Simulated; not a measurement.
**NbN: a failed or faulty run and its cure**

System: NbN (Fm-3m, 2 atoms in the cell, total charge +4).
Method of run 1: DFT, PBE, plane waves, PAW, no spin polarisation.

The structure derives from an entry of the Crystallography Open Database. Some settings of this run were made unusual or wrong on purpose. Text and figures count atoms from 1; the logs count them from 0 in places.

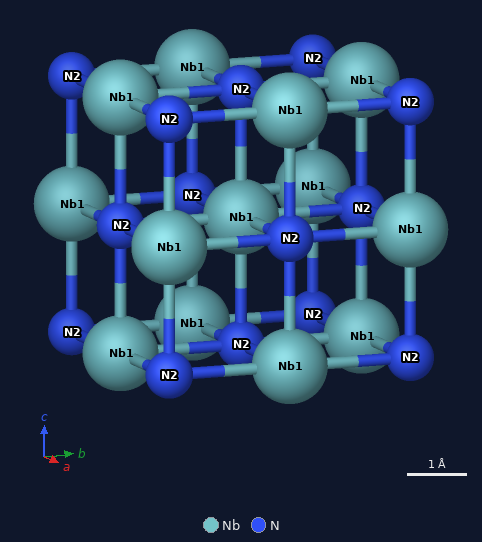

Figure 1. The structure as given in the input (ball-and-stick view of the cell 4 times as large as that of the calculation, set on its symmetry axes, seen slightly off an axis; atoms are numbered from 1 in the order of the input). Near neighbours in the crystal (not all of them lie inside the picture): Nb has 6 N at 2.21 Å; N has 6 Nb at 2.21 Å.

**The input, run 1**
```yaml
crystal:
  lattice:
    - [0.0, 2.2115825072, 2.2115825072]
    - [2.2115825072, 0.0, 2.2115825072]
    - [2.2115825072, 2.2115825072, 0.0]
  atoms:
    - { symbol: Nb, position: [0.5, 0.5, 0.5] }
    - { symbol: "N", position: [0.0, 0.0, 0.0] }
basis:
  ecutwfc: 420
kpoints:
  mp_grid: { grid: [16, 16, 16] }
hamiltonian:
  xc: pbe
scf:
  occupations: { method: fermi_dirac, width: 0.15 }
  max_iter: 100
output:
  forces: true
  eigenvalues: true
  stress: true
relax:
  adjacent_minimum: "off"
  f_tol: 0.001
  max_steps: 60
  cell: { stress_tol: 0.02, p_target: 1.0 }
total_charge: 4
```

Command:
```bash
dft run input.yaml --threads 1 --pin off --max-ram 3072MiB --backend cpu --events-out ev --progress --plain --runs-dir out
```

Hardware: 1 thread of AMD EPYC (Zen 5), 32 GiB of memory available, shared host.

**Output, shortened to warnings, some set-up lines, iterations and results (run 1)**
```
Basis set: ecut = 420 eV, 411 PW (Γ), exchange–correlation on 48×48×48 points (8 copies of the dense FFT grid, shifted against one another)
Symmetry: 48 space group operations
k-points: 145 of 4096
Initial density: superposition of atomic densities (neutral atoms scaled as one to the charged cell's electrons: chi_scale 0, normalization atom), corrected by the library's trained network
[...]
SCF iter   1: F=—  HF=-5014.585016 eV  |F-HF|=—  |Δ(HF+E_count)|=         —  Δρ=3.23e-1  dr2=2.40e1  ethr=1.77e-3  ⟨swp⟩=5.9  Hψ=9503  notcnv=0
SCF iter   2: F=—  HF=-5008.790861 eV  |F-HF|=—  |Δ(HF+E_count)|=    5.79e0  Δρ=1.59e-1  dr2=6.17e0  ethr=1.77e-3  ⟨swp⟩=3.0  Hψ=4754  notcnv=0
SCF iter   3: F=—  HF=-5006.659765 eV  |F-HF|=—  |Δ(HF+E_count)|=    2.13e0  Δρ=3.83e-2  dr2=3.70e-1  ethr=1.77e-3  ⟨swp⟩=3.9  Hψ=4327  notcnv=0
SCF iter   4: F=—  HF=-5006.581646 eV  |F-HF|=—  |Δ(HF+E_count)|=   7.81e-2  Δρ=8.72e-3  dr2=9.87e-3  ethr=1.77e-3  ⟨swp⟩=2.6  Hψ=2980  notcnv=0
SCF iter   5: F=—  HF=-5006.585411 eV  |F-HF|=—  |Δ(HF+E_count)|=   3.76e-3  Δρ=3.48e-3  dr2=3.18e-3  ethr=7.05e-5  ⟨swp⟩=2.2  Hψ=2999  notcnv=0
[... 83 lines ...]
SCF iter   4: F=—  HF=-4970.963363 eV  |F-HF|=—  |Δ(HF+E_count)|=   1.62e-9  Δρ=6.43e-7  dr2=1.34e-10  ethr=6.83e-12  ⟨swp⟩=2.4  Hψ=2679  notcnv=0
SCF iter   5: F=—  HF=-4970.963363 eV  |F-HF|=—  |Δ(HF+E_count)|=  1.27e-11  Δρ=3.69e-7  dr2=7.27e-11  ethr=1.00e-12  ⟨swp⟩=2.0  Hψ=2652  notcnv=0
SCF iter   6: F=-4970.963363 eV  HF=-4970.963363 eV  |F-HF|=1.82e-12  |Δ(HF+E_count)|=  1.82e-12  Δρ=8.18e-8  dr2=2.69e-12  ethr=1.00e-12  ⟨swp⟩=4.0  Hψ=6520  notcnv=0
SCF 11 converged in 6 iterations: F = -4970.963363 eV  dr2 = 2.69e-12
relax step  11: F+E_penalty+E_count = -4970.96336311 eV  Δ(F+E_penalty+E_count) = -2.376e-3 eV  max|allowed force component| = 2.183e-29 eV/Å  Δτ_max = 0.0000 Å  P = +0.999 …
basis re-selected at this cell: Δ(F+E_penalty+E_count) = -2.376e-3 eV, ΔP = +0.004 GPa vs the last step (what re-selecting the basis moved, of the pressure what is left beyond the Pulay correction that the steps carried, after the strain that the cell walked since its last selection, with what the …
SCF converged after 6 iterations
Free energy (F): -4970.963363 eV
Harris-Foulkes:  -4970.963363 eV  (|F-HF|=1.82e-12)
Internal energy: -4970.691942 eV  (E = F + TS)
E sigma→0 (E₀):  -4970.827653 eV
Entropy (-TS):   -0.271421 eV (-135.710 meV/atom)
Fermi energy:    7.273591 eV
--- Per-component energies (eV) ---
  E_band       = -222.270642
  E_kinetic    = 421.051845
  E_local      = -1015.160454  (includes V_loc(G=0)·N_el)
  E_nonlocal   = 143.239365
  E_hartree    = 281.937340
  E_xc         = -187.852805
  E_vxc        = -226.125395  (∫ρ·V_xc dr)
  E_paw        = -3186.829443  (= ΣΔE_a)
  E_vpaw       = -109.150745  (= ΣTr[D̂ρ^β])
  E_aug_tail   = 0.000067  (compensation charges beyond the density's cutoff)
  E_ewald      = -1427.077857
  E_smearing   = -0.271421  (= −TS)
  E_closure    = 0.000000  (closes the sum)
  E_deformation_potential = 65.839236  (in the stress; not in F)
  Σ components = -4970.963363   (vs F -4970.963363, Δ=0.00e0)
--- Forces (eV/Å), atoms counted from 1 ---
  atom   1  Nb     0.00000000    -0.00000000     0.00000000
  atom   2  N     -0.00000000     0.00000000     0.00000000
  max |Σ_I F_I| component: 4.47e-29 eV/Å
--- Stress (GPa, compression-positive) ---
        0.999286       0.000000       0.000000
        0.000000       0.999286      -0.000000
        0.000000      -0.000000       0.999286
  P = ⅓ Tr σ = 0.9993 GPa (9.993 kbar)
--- Relaxed structure (9 steps of the walk, 9 accepted, 2 SCFs on fresh bases) ---
  F+E_penalty+E_count = -4970.96336311 eV   max|allowed force component| = 2.183e-29 eV/Å   (the final SCF, on the basis selected at the relaxed cell)
  cell:  # Å, volume = 35.1966 Å³
    - [-1.05609535953459e-33, 2.6010993404400233, 2.6010993404400233]
    - [2.6010993404400233, -1.4239177471013096e-33, 2.6010993404400233]
    - [2.6010993404400233, 2.6010993404400233, -1.4330733842519047e-35]
  atoms:
    - { symbol: Nb, position: [0.5, 0.5, 0.5] }
    - { symbol: N, position: [-2.3222344942194736e-34, 2.612513805996918e-34, 1.4513965588871152e-34] }
```

Q: What should be changed in this input?

A: This input holds a deliberate fault: a charge that the system can't hold (`total_charge`). So large a charge makes the cell unphysical, and its energy depends on the uniform background. The program still converged; that alone doesn't make its numbers results for the intended system. Results are sensitive to the k-point mesh.

A run of the same system that converges differs from this input as follows (lines with − go, lines with + come):
```diff
-  max_iter: 100
-total_charge: 4
```

**Output, shortened to warnings, some set-up lines, iterations and results (run 2)**
```
Basis set: ecut = 420 eV, 411 PW (Γ), exchange–correlation on 48×48×48 points (8 copies of the dense FFT grid, shifted against one another)
Symmetry: 48 space group operations
k-points: 145 of 4096
Initial density: superposition of atomic densities (neutral atoms: chi_scale 0, normalization atom), corrected by the library's trained network
[...]
SCF iter   1: F=—  HF=-4938.246480 eV  |F-HF|=—  |Δ(HF+E_count)|=         —  Δρ=1.89e-3  dr2=2.75e-4  ethr=1.77e-3  ⟨swp⟩=5.1  Hψ=21492  notcnv=0  defer=13
SCF iter   2: F=—  HF=-4938.246538 eV  |F-HF|=—  |Δ(HF+E_count)|=   5.81e-5  Δρ=1.08e-3  dr2=9.67e-5  ethr=1.53e-6  ⟨swp⟩=2.3  Hψ=4768  notcnv=0  defer=13
SCF iter   3: F=—  HF=-4938.246637 eV  |F-HF|=—  |Δ(HF+E_count)|=   9.88e-5  Δρ=1.78e-4  dr2=5.01e-6  ethr=5.37e-7  ⟨swp⟩=2.3  Hψ=2997  notcnv=0  defer=13
SCF iter   4: F=—  HF=-4938.246636 eV  |F-HF|=—  |Δ(HF+E_count)|=   8.85e-7  Δρ=5.51e-5  dr2=3.24e-7  ethr=2.79e-8  ⟨swp⟩=2.0  Hψ=3367  notcnv=0  defer=13
SCF iter   5: F=-4938.246636 eV  HF=-4938.246636 eV  |F-HF|=3.39e-9  |Δ(HF+E_count)|=   1.46e-7  Δρ=6.84e-6  dr2=5.25e-9  ethr=1.80e-9  ⟨swp⟩=2.3  Hψ=3681  notcnv=0  defer=13
[... 24 lines ...]
SCF iter   6: F=-4938.246409 eV  HF=-4938.246409 eV  |F-HF|=2.73e-12  |Δ(HF+E_count)|=  9.09e-13  Δρ=2.99e-9  dr2=2.12e-15  ethr=1.00e-12  ⟨swp⟩=1.0  Hψ=2465  notcnv=0
SCF iter   7: F=-4938.246409 eV  HF=-4938.246409 eV  |F-HF|=9.09e-13  |Δ(HF+E_count)|=    0.00e0  Δρ=7.01e-10  dr2=7.48e-17  ethr=1.00e-12  ⟨swp⟩=1.0  Hψ=2465  notcnv=0
SCF iter   8: F=-4938.246409 eV  HF=-4938.246409 eV  |F-HF|=9.09e-13  |Δ(HF+E_count)|=  9.09e-13  Δρ=1.25e-10  dr2=3.29e-18  ethr=1.00e-12  ⟨swp⟩=1.0  Hψ=5517  notcnv=0
SCF 4 converged in 8 iterations: F = -4938.246409 eV  dr2 = 3.29e-18
relax step   4: F+E_penalty+E_count = -4938.24640899 eV  Δ(F+E_penalty+E_count) = +1.926e-4 eV  max|allowed force component| = 4.898e-30 eV/Å  Δτ_max = 0.0000 Å  P = +0.985 …
basis re-selected at this cell: Δ(F+E_penalty+E_count) = +1.926e-4 eV, ΔP = -0.013 GPa vs the last step (what re-selecting the basis moved, of the pressure what is left beyond the Pulay correction that the steps carried, after the strain that the cell walked since its last selection, with what the …
SCF converged after 8 iterations
Free energy (F): -4938.246409 eV
Harris-Foulkes:  -4938.246409 eV  (|F-HF|=9.09e-13)
Internal energy: -4938.173269 eV  (E = F + TS)
E sigma→0 (E₀):  -4938.209839 eV
Entropy (-TS):   -0.073140 eV (-36.570 meV/atom)
Fermi energy:    20.205197 eV
--- Per-component energies (eV) ---
  E_band       = -16.073285
  E_kinetic    = 527.707671
  E_local      = -734.249489  (includes V_loc(G=0)·N_el)
  E_nonlocal   = 163.767642
  E_hartree    = 221.811087
  E_xc         = -236.984593
  E_vxc        = -291.282447  (∫ρ·V_xc dr)
  E_paw        = -3200.014572  (= ΣΔE_a)
  E_vpaw       = -125.638923  (= ΣTr[D̂ρ^β])
  E_aug_tail   = 0.000087  (compensation charges beyond the density's cutoff)
  E_ewald      = -1680.211101
  E_smearing   = -0.073140  (= −TS)
  E_closure    = 0.000000  (closes the sum)
  Σ components = -4938.246409   (vs F -4938.246409, Δ=0.00e0)
--- Forces (eV/Å), atoms counted from 1 ---
  atom   1  Nb     0.00000000    -0.00000000    -0.00000000
  atom   2  N     -0.00000000     0.00000000    -0.00000000
  max |Σ_I F_I| component: 9.93e-30 eV/Å
--- Stress (GPa, compression-positive) ---
        0.985181      -0.000000      -0.000000
       -0.000000       0.985181       0.000000
       -0.000000       0.000000       0.985181
  P = ⅓ Tr σ = 0.9852 GPa (9.852 kbar)
--- Relaxed structure (3 steps of the walk, 3 accepted, 1 SCFs on fresh bases) ---
  F+E_penalty+E_count = -4938.24640899 eV   max|allowed force component| = 4.898e-30 eV/Å   (the final SCF, on the basis selected at the relaxed cell)
  cell:  # Å, volume = 21.5651 Å³
    - [-7.001160595980561e-35, 2.209229109072825, 2.209229109072825]
    - [2.209229109072825, 3.242328531869889e-34, 2.209229109072825]
    - [2.209229109072825, 2.209229109072825, -1.02454795075508e-34]
  atoms:
    - { symbol: Nb, position: [0.5, 0.5, 0.5] }
    - { symbol: N, position: [1.8142456986284977e-36, -6.349859945148785e-36, -2.0863825534027402e-35] }
```

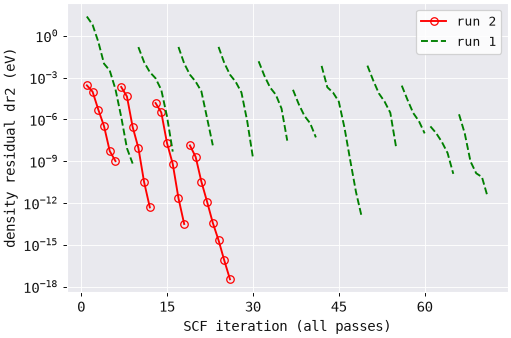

Figure 2. Convergence of the two runs: density residual dr2 against the SCF iteration. A break in a curve parts two SCF passes. Run 2 takes 26 iterations in all, and run 1 takes 71.

**The two runs side by side**

| quantity | run 1 | run 2 |
| --- | --- | --- |
| outcome | converged | converged |
| free energy per atom (eV) | −2485.4817 | −2469.1232 |
| energy per atom, smearing taken to zero (eV) | −2485.4138 | −2469.1049 |
| gap on the mesh (eV) | 0.00 | 0.00 |
| pressure (GPa) | 1.00 | 0.99 |
| volume per atom (Å³) | 17.60 | 10.78 |
| largest force (eV/Å) | 0.000 | 0.000 |
| SCF iterations | 71 | 26 |
| irreducible k-points | 145 | 145 |
| wall time (shared host) | 13 s | 4.7 s |

The total energies belong to different systems, so their difference says nothing on which is more stable or more accurate. The volume per atom goes from 17.60 to 10.78 Å³. A charged cell is computed with a uniform neutralising background, so its energy and pressure depend on the cell and aren't those of a real crystal. The SCF takes 26 iterations over all geometry steps against 71. On the same kind of shared host run 2 took about 0.37 times as long.

Notes on run 2: Results are sensitive to the k-point mesh.
